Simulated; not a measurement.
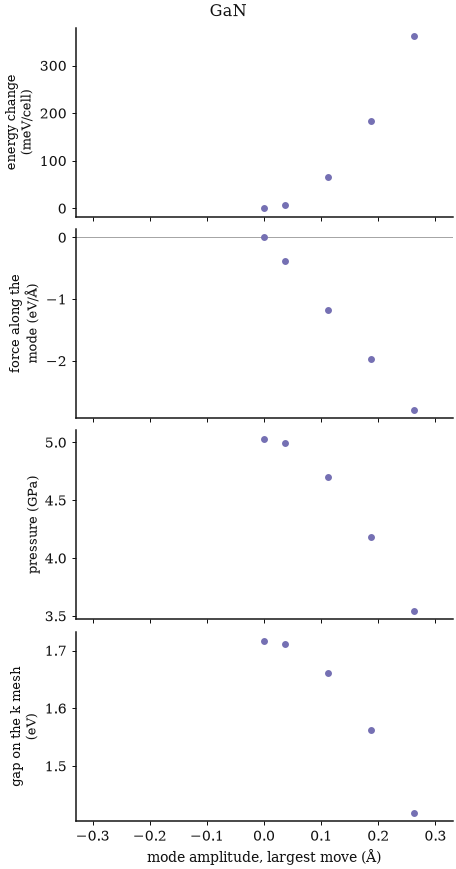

Plotted: energy change, force along the mode, pressure and gap on the k mesh against mode amplitude for GaN, space group F-43m (No. 216).

Starting cell:
```yaml
crystal:
  lattice:
    - [0.00000, -2.25350, -2.25350]
    - [-2.25350, 0.00000, -2.25350]
    - [2.25350, 2.25350, -4.50700]
  atoms:
    - { symbol: Ga, position: [0.50000, 0.50000, 0.50000] }
    - { symbol: Ga, position: [0.00000, 0.00000, 0.00000] }
    - { symbol: N, position: [0.37500, 0.37500, 0.87500] }
    - { symbol: N, position: [0.87500, 0.87500, 0.37500] }
```

Displacement pattern for amplitude 1 (x, y, z for each atom, in the order of the cell):
```csv
atom,x,y,z
Ga1,0.41,-0.82,-0.41
Ga2,-0.41,0.82,0.41
N3,-0.33,0.67,0.33
N4,0.33,-0.67,-0.33
```

Calculation: a normal mode of the cell frozen into a crystal at growing amplitude, by plane-wave density functional theory with PAW datasets, free energies less that of the undisturbed cell, pressure positive in compression; scalar-relativistic. Level: PBE, no spin polarisation.

| setting | value |
| --- | --- |
| wave cutoff | 420 eV |
| k mesh | 12×12×10 |
| occupations | Gaussian |
| smearing width | 0.05 eV |
| k shift | (0, 0, 0) (mesh steps) |
| start | as given |

The points at mode amplitude −0.225, −0.075, 0.15 and 0.3 follow from computed ones by symmetry.

The points at mode amplitude −0.3000 Å, −0.2250 Å, −0.1500 Å, −0.0750 Å, 0.0750 Å, 0.1500 Å, 0.2250 Å and 0.3000 Å are left out of the plot. What values does the calculation give there?

```csv
"mode amplitude, largest move (Å)",energy change (meV/cell),force along the mode (eV/Å),pressure (GPa),gap on the k mesh (eV)
-0.3000,474.0,3.19,3.229,1.330
-0.2250,264.8,2.38,3.867,1.497
-0.1500,116.7,1.57,4.462,1.618
-0.0750,29.0,0.77,4.881,1.692
0.0750,29.0,-0.77,4.881,1.692
0.1500,116.7,-1.57,4.462,1.618
0.2250,264.8,-2.38,3.867,1.497
0.3000,474.0,-3.19,3.229,1.330
```

Keep in mind: reference crystal is not relaxed.

Time and hardware: 9 of the runs behind this (PBE single point; inputs of 4 atoms) took 7.7 to 14 s of wall time each (median 14 s), on 2 threads of Intel Xeon 6975P-C (Granite Rapids). Launch command: `dft run input.yaml --threads 2 --pin off --max-ram 5120MiB --backend cpu --events-out ev --progress --plain --runs-dir out`. The hosts were shared, and the program was a development build.
